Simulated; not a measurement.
# Geometry relaxation, with input and output: TaSi₂ (part 1 of 2)

- system: TaSi₂ (P6₂22, 9 atoms in the cell)
- method: DFT PBE, scalar-relativistic, plane waves, PAW, no spin polarisation

The structure derives from an entry of the Crystallography Open Database. It belongs to a series of runs on one base structure; here: volume × 1.03, shape and atoms relaxed. Figures and captions count atoms from 1; the log counts them from 0 in places.

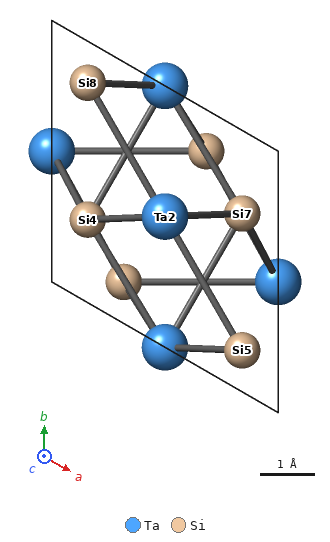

*The input geometry (ball-and-stick view of the cell of the calculation, along the c axis; atoms are numbered from 1 in the order of the input).*

## Results in brief

| quantity | value |
| --- | --- |
| outcome | converged |
| space group (tolerance 0.01 Å) | P6₂22 (180) |
| electrons treated | 63 |
| free energy | −33615.8632 eV |
| Fermi energy | 14.487 eV |
| gap on the k-point mesh | none (metallic) |
| pressure | −5.06 GPa |
| final volume | 135.91 Å³ |
| largest force (length of the vector) at the end | 0.001 eV/Å |
| final cell | a = 4.859 Å, b = 4.859 Å, c = 6.646 Å, α = 90.00°, β = 90.00°, γ = 120.00° |
| hardware | 2 threads of Intel Xeon (Granite Rapids), 192 GiB of memory available, shared host |
| wall time | 39 s (CPU time 76 s) |
| peak memory | 0.66 GiB |

## Notes

Spin–orbit coupling is left out, which matters for Ta. The cell is under a tension of 5.1 GPa at this level, so it is not at its volume of zero pressure.

## Input
```yaml
crystal:
  lattice:
    - [4.8532915116, 0.0, 0.0]
    - [-2.4266457558, 4.203073741, 0.0]
    - [0.0, 0.0, 6.6626718259]
  atoms:
    - { symbol: Ta, position: [0.5, 0.0, 0.5] }
    - { symbol: Ta, position: [0.5, 0.5, 0.8333333333] }
    - { symbol: Ta, position: [0.0, 0.5, 0.1666666667] }
    - { symbol: Si, position: [0.1589210528, 0.3178421056, 0.5] }
    - { symbol: Si, position: [0.8410789472, 0.1589210528, 0.8333333333] }
    - { symbol: Si, position: [0.6821578944, 0.8410789472, 0.1666666667] }
    - { symbol: Si, position: [0.8410789472, 0.6821578944, 0.5] }
    - { symbol: Si, position: [0.1589210528, 0.8410789472, 0.8333333333] }
    - { symbol: Si, position: [0.3178421056, 0.1589210528, 0.1666666667] }
basis:
  ecutwfc: 420
kpoints:
  mp_grid: { grid: [12, 12, 6] }
hamiltonian:
  xc: pbe
scf:
  occupations: { method: gaussian, width: 0.1 }
output:
  forces: true
  stress: true
  eigenvalues: true
  write_density: true
  write_potential: true
  elf: true
  volumetric_format: npy
relax:
  adjacent_minimum: "off"
  f_tol: 0.01
  max_steps: 30
  cell: { stress_tol: 0.1, fix: [volume] }
```

Launch command:
```bash
dft run input.yaml --threads 2 --pin off --max-ram 5120MiB --backend cpu --events-out ev --progress --plain --runs-dir out
```

## The program's output
```
Engine: dft, x86_64-unknown-linux-gnu
Pseudopotentials: kind: paw
Pseudopotential: Ta, paw, valence charge 13, recommended cutoff 420 eV (normal), Ta.paw
Pseudopotential: Si, paw, valence charge 4, recommended cutoff 420 eV (normal), Si.paw
Functional definition: PBE
  parameter kappa = 0.804
  parameter beta = 0.06672455060314922
  exchange = pbe_x(kappa = kappa, mu = beta*pi^2/3)
  correlation = pbe_c(beta = beta)
Crystal: 9 atoms, lattice volume = 135.910 Å³
Basis set: ecut = 420 eV, 2621 PW (Γ), exchange–correlation on 72×72×90 points (8 copies of the dense FFT grid, shifted against one another)
Bands: 41, of which v1, the nominal top of the filled ones, is band 32 counted from 1 (31 counted from 0)
Symmetry: 12 space group operations
Space group: P6222 (ITA 180), of the structure as read, at distance tolerance 5.1e-5 Å
k-points: 76 of 864 (time reversal used)
Non-local potential: Ta, projectors of the file, l = 0: 3, l = 1: 2, l = 2: 2, l = 3: 1
Non-local potential: Si, projectors of the file, l = 0: 2, l = 1: 2, l = 2: 2
PAW form: soft (Blöchl's): semilocal exchange-correlation on the pseudo side does not see the compensation charge
PAW one-centre angular grid: Ta, 590 points (default); XC on 64 Gauss nodes
PAW one-centre angular grid: Si, 110 points (default); XC on 64 Gauss nodes
Initial density: superposition of atomic densities (neutral atoms: chi_scale 0, normalization atom), corrected by the library's trained network
Initial wavefunctions: pseudopotential atomic-orbital guess
Functional: x = pbe(κ = 0.804, μ = 0.2195149727645171), c = pbe(β = 0.06672455060314922)
SCF iter   1: F=—  HF=-33615.860003 eV  |F-HF|=—  |Δ(HF+E_count)|=         —  Δρ=3.81e-3  dr2=1.37e-2  ethr=1.77e-3  ⟨swp⟩=6.8  Hψ=14504  notcnv=0
preconditioner: auto → Kerker (q_TF=auto, 2.400 Å⁻¹)  [metal: Δε(μ)=0.035 eV  Ē_g=7.113 eV  σ=0.100 eV  W_gap=0.19  n_scr=22 (ndim 8)  ℏωp=19.9 eV  f_vac=0.000  D(μ)=3.67/eV (n_scr^D=22)]
SCF iter   2: F=—  HF=-33615.861179 eV  |F-HF|=—  |Δ(HF+E_count)|=   1.18e-3  Δρ=2.12e-3  dr2=3.14e-3  ethr=2.18e-5  ⟨swp⟩=2.1  Hψ=4361  notcnv=0
SCF iter   3: F=—  HF=-33615.862159 eV  |F-HF|=—  |Δ(HF+E_count)|=   9.81e-4  Δρ=5.16e-4  dr2=3.16e-4  ethr=4.98e-6  ⟨swp⟩=1.7  Hψ=3786  notcnv=0
SCF iter   4: F=—  HF=-33615.862155 eV  |F-HF|=—  |Δ(HF+E_count)|=   4.44e-6  Δρ=9.16e-5  dr2=1.24e-5  ethr=5.01e-7  ⟨swp⟩=2.5  Hψ=4097  notcnv=0
SCF iter   5: F=—  HF=-33615.862114 eV  |F-HF|=—  |Δ(HF+E_count)|=   4.04e-5  Δρ=1.38e-5  dr2=2.37e-7  ethr=1.97e-8  ⟨swp⟩=2.1  Hψ=4305  notcnv=0
SCF iter   6: F=-33615.862114 eV  HF=-33615.862114 eV  |F-HF|=2.42e-9  |Δ(HF+E_count)|=   3.48e-9  Δρ=2.37e-6  dr2=7.89e-9  ethr=1.59e-10  ⟨swp⟩=13.9  Hψ=21792  notcnv=0
SCF 1 converged in 6 iterations: F = -33615.862114 eV  dr2 = 7.89e-9
  greatest PAW one-centre occupation: 0.999 electrons in one spin orbital (limit 2), on the Ta atom at site 2 (counted from 0), in its partial waves of l = 0
relax step   1: F+E_penalty+E_count = -33615.86211429 eV  Δ(F+E_penalty+E_count) = +0.000e0 eV  max|allowed force component| = 5.550e-3 eV/Å  Δτ_max = 0.0000 Å  P = -5.147 GPa  Ω = 135.910 Å³  fix = [volume]  reactions: volume -5.147 GPa  (6 SCF iters, dr2 threshold 1.00e-7 eV, accepted)
Basis set: ecut = 420 eV, 2669 PW (Γ), exchange–correlation on 72×72×90 points (8 copies of the dense FFT grid, shifted against one another)
Initial density: handed on by an earlier stage of this run
Initial wavefunctions: those handed on with the density
iter 1 solved again at ethr=6.30e-7 eV; its pass at ethr=3.10e-3 eV (dr2=3.97e-4 eV) is discarded
SCF iter   1: F=—  HF=-33615.863290 eV  |F-HF|=—  |Δ(HF+E_count)|=         —  Δρ=6.45e-4  dr2=6.05e-4  ethr=6.30e-7  ⟨swp⟩=3.0  Hψ=15849  notcnv=0
preconditioner: auto → Kerker (q_TF=auto, 2.400 Å⁻¹)  [metal: Δε(μ)=0.037 eV  Ē_g=7.125 eV  σ=0.100 eV  W_gap=0.20  n_scr=22 (ndim 8)  ℏωp=19.9 eV  f_vac=0.000  D(μ)=3.61/eV (n_scr^D=22)]
SCF iter   2: F=—  HF=-33615.863100 eV  |F-HF|=—  |Δ(HF+E_count)|=   1.90e-4  Δρ=3.68e-4  dr2=2.06e-4  ethr=6.30e-7  ⟨swp⟩=1.0  Hψ=3116  notcnv=0
SCF iter   3: F=—  HF=-33615.863022 eV  |F-HF|=—  |Δ(HF+E_count)|=   7.78e-5  Δρ=3.46e-5  dr2=1.12e-6  ethr=3.27e-7  ⟨swp⟩=2.8  Hψ=5339  notcnv=0
SCF iter   4: F=-33615.863022 eV  HF=-33615.863022 eV  |F-HF|=2.77e-8  |Δ(HF+E_count)|=   1.41e-7  Δρ=6.12e-6  dr2=5.89e-8  ethr=1.43e-9  ⟨swp⟩=11.6  Hψ=23127  notcnv=0
SCF 2 converged in 4 iterations: F = -33615.863022 eV  dr2 = 5.89e-8
relax step   2: F+E_penalty+E_count = -33615.86302168 eV  Δ(F+E_penalty+E_count) = -9.074e-4 eV  max|allowed force component| = 6.067e-3 eV/Å  Δτ_max = 0.0002 Å  P = -5.018 GPa  Ω = 135.910 Å³  energy of the carried Pulay correction = -9.756e-6 eV  fix = [volume]  reactions: volume -5.018 GPa  (4 SCF iters, dr2 threshold 9.00e-7 eV, accepted)
iter 1 solved again at ethr=5.65e-8 eV; its pass at ethr=3.10e-3 eV (dr2=3.56e-5 eV) is discarded
SCF iter   1: F=—  HF=-33615.863281 eV  |F-HF|=—  |Δ(HF+E_count)|=         —  Δρ=1.91e-4  dr2=5.38e-5  ethr=5.65e-8  ⟨swp⟩=3.0  Hψ=15637  notcnv=0
preconditioner: auto → Kerker (q_TF=auto, 2.400 Å⁻¹)  [metal: Δε(μ)=0.027 eV  Ē_g=7.124 eV  σ=0.100 eV  W_gap=0.15  n_scr=22 (ndim 8)  ℏωp=19.9 eV  f_vac=0.000  D(μ)=3.63/eV (n_scr^D=22)]
SCF iter   2: F=—  HF=-33615.863231 eV  |F-HF|=—  |Δ(HF+E_count)|=   5.05e-5  Δρ=1.09e-4  dr2=1.85e-5  ethr=5.65e-8  ⟨swp⟩=1.0  Hψ=3116  notcnv=0
SCF iter   3: F=-33615.863223 eV  HF=-33615.863224 eV  |F-HF|=1.96e-8  |Δ(HF+E_count)|=   7.02e-6  Δρ=9.92e-6  dr2=8.46e-8  ethr=3.61e-10  ⟨swp⟩=9.5  Hψ=24775  notcnv=0
SCF 3 converged in 3 iterations: F = -33615.863223 eV  dr2 = 8.46e-8
relax step   3: F+E_penalty+E_count = -33615.86322349 eV  Δ(F+E_penalty+E_count) = -2.018e-4 eV  max|allowed force component| = 5.500e-4 eV/Å  Δτ_max = 0.0001 Å  P = -5.057 GPa  Ω = 135.910 Å³  energy of the carried Pulay correction = -6.886e-6 eV  fix = [volume]  reactions: volume -5.057 GPa  (3 SCF iters, dr2 threshold 2.27e-7 eV, accepted)
Initial wavefunctions: pseudopotential atomic-orbital guess (no wavefunctions were taken with the density)
iter 1 solved again at ethr=3.21e-7 eV; its pass at ethr=3.10e-3 eV (dr2=2.02e-4 eV) is discarded
SCF iter   1: F=—  HF=-33615.863269 eV  |F-HF|=—  |Δ(HF+E_count)|=         —  Δρ=2.32e-5  dr2=9.31e-8  ethr=3.21e-7  ⟨swp⟩=3.0  Hψ=21792  notcnv=0
eigensolver tolerance schedule: the retry pair's looser diagonalisation over-reported the residual by 2171.83 of it (diagonalisation noise at 0.29 of the residual, at the tolerance the schedule requests for it); recorded, not acted on — ethr = c·dr2/N_el stays at c = 1.0e-1
SCF iter   2: F=—  HF=-33615.863236 eV  |F-HF|=—  |Δ(HF+E_count)|=   3.32e-5  Δρ=1.21e-5  dr2=3.78e-8  ethr=1.48e-10  ⟨swp⟩=3.1  Hψ=6315  notcnv=0
SCF iter   3: F=—  HF=-33615.863237 eV  |F-HF|=—  |Δ(HF+E_count)|=   3.15e-7  Δρ=1.37e-6  dr2=2.47e-9  ethr=6.01e-11  ⟨swp⟩=2.0  Hψ=4624  notcnv=0
SCF iter   4: F=-33615.863237 eV  HF=-33615.863237 eV  |F-HF|=1.34e-9  |Δ(HF+E_count)|=   1.39e-9  Δρ=8.86e-7  dr2=2.67e-10  ethr=1.00e-12  ⟨swp⟩=6.8  Hψ=17675  notcnv=0
SCF 4 converged in 4 iterations: F = -33615.863237 eV  dr2 = 2.67e-10
relax step   4: F+E_penalty+E_count = -33615.86323654 eV  Δ(F+E_penalty+E_count) = -1.304e-5 eV  max|allowed force component| = 5.196e-4 eV/Å  Δτ_max = 0.0000 Å  P = -5.057 GPa  Ω = 135.910 Å³  fix = [volume]  reactions: volume -5.057 GPa  stress off target by 2.91e-3 GPa on what of the cell is left free  SCF on the basis re-selected at this cell (its energy is not comparable with the rows above)  (4 SCF iters)
```

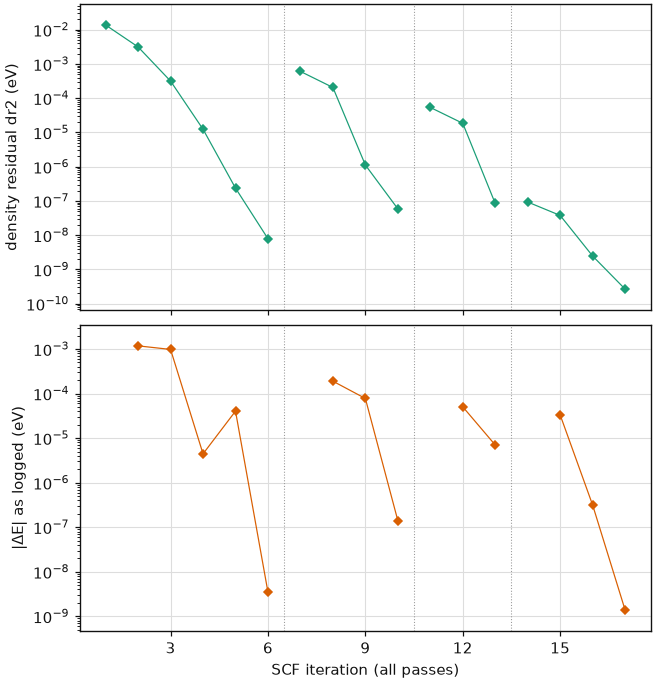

*Convergence of the self-consistent field: density residual dr2 and size of the energy change against the SCF iteration. The dotted lines part the SCF passes of the relaxation: geometry steps, rejected trials and re-solves on a re-selected basis.*

The passes take 6, 4, 3 and 4 iterations.

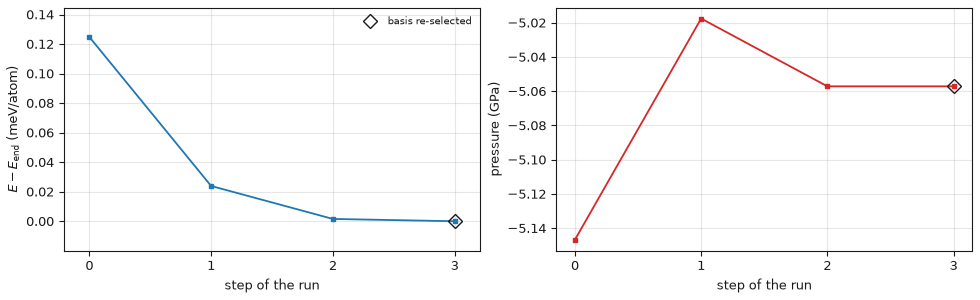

*Progress of the relaxation, step by step (the first geometry is step 0 here and step 1 in the log).*

After 2 geometry steps the energy has fallen by 0.1 meV per atom. The largest force component goes from 0.0056 to 0.00052 eV/Å. The pressure goes from −5.15 to −5.06 GPa. No atom moves by more than 0.005 Å relative to the cell. The space group stays P6_222 (No. 180). A last SCF at the same geometry on a re-selected plane-wave basis shifts the energy by next to nothing (0.0 meV per atom). (Atoms are counted from 1 in the order of the input.)

```
basis re-selected at this cell: Δ(F+E_penalty+E_count) = -1.304e-5 eV, ΔP = +0.000 GPa vs the last step (what re-selecting the basis moved, of the pressure what is left beyond the Pulay correction that the steps carried, after the strain that the cell walked since its last selection, with what the two solves' SCF thresholds leave and, on support functions, any second-order correction that the steps lacked; it is no measure of the basis error at this ecutwfc). This SCF's stress stands 2.91e-3 GPa from its target on what of the cell is left free (relax.cell.stress_tol is 1.00e-1 GPa) and its largest allowed force component is 5.20e-4 eV/Å (relax.f_tol is 1.00e-2 eV/Å): within both
SCF converged after 4 iterations
Free energy (F): -33615.863237 eV
Harris-Foulkes:  -33615.863237 eV  (|F-HF|=1.34e-9)
Internal energy: -33615.845076 eV  (E = F + TS)
E sigma→0 (E₀):  -33615.854157 eV
Entropy (-TS):   -0.018160 eV (-2.018 meV/atom)
Fermi energy:    14.487430 eV
```
